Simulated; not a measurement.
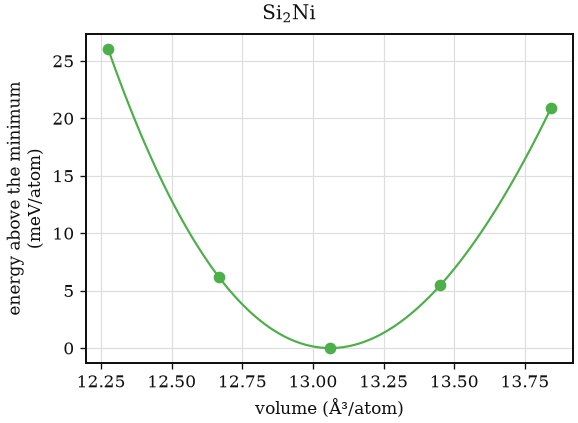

The picture above shows the energy above the minimum against volume for Si₂Ni, space group Fm-3m (No. 225).

Starting cell:
```
Si Ni
1.0
     0.00000    2.69567    2.69567
     2.69567    0.00000    2.69567
     2.69567    2.69567    0.00000
Si Ni
2 1
Direct
  0.25000 0.25000 0.25000
  0.75000 0.75000 0.75000
  0.00000 0.00000 0.00000
```

How it was computed, with an electronic-structure code: third-order Birch-Murnaghan fit to density functional energies at scaled volumes of the given relaxed cell, shape and atoms relaxed at each volume (as far as symmetry leaves them free); energies count from the fitted minimum; plane waves with PAW datasets, Γ-centred k mesh. Level: PBEsol, no spin polarisation.

wave cutoff 420 eV; k mesh 14×14×14; occupations Gaussian; smearing width 0.1 eV.

From this curve and the settings, what does the calculation give for the pressure at the same points?

The pressure falls from 11.20 GPa at volume 12.275 Å³/atom to −8.16 GPa at 13.843 Å³/atom, and changes sign near 13.06 Å³/atom.

```json
{"volume (Å³/atom)": "12.275", "pressure (GPa)": "11.20"}
{"volume (Å³/atom)": "12.667", "pressure (GPa)": "5.18"}
{"volume (Å³/atom)": "13.059", "pressure (GPa)": "0.01"}
{"volume (Å³/atom)": "13.451", "pressure (GPa)": "-4.39"}
{"volume (Å³/atom)": "13.843", "pressure (GPa)": "-8.16"}
```

Note: no spin polarisation, a magnetic state may lie lower.

Wall times with 3 atoms in the input, where recorded: PBEsol single point (4 runs), 4.2 to 5.7 s each; PBEsol cell relaxation, 20 s. They ran on one thread of Arm Neoverse V1. Launch command: `dft run input.yaml --threads 1 --pin off --max-ram 2560MiB --backend cpu --events-out ev --progress --plain --runs-dir out`. The times give a sense of scale, and aren't a controlled comparison. The hosts were shared, and the program was a development build.
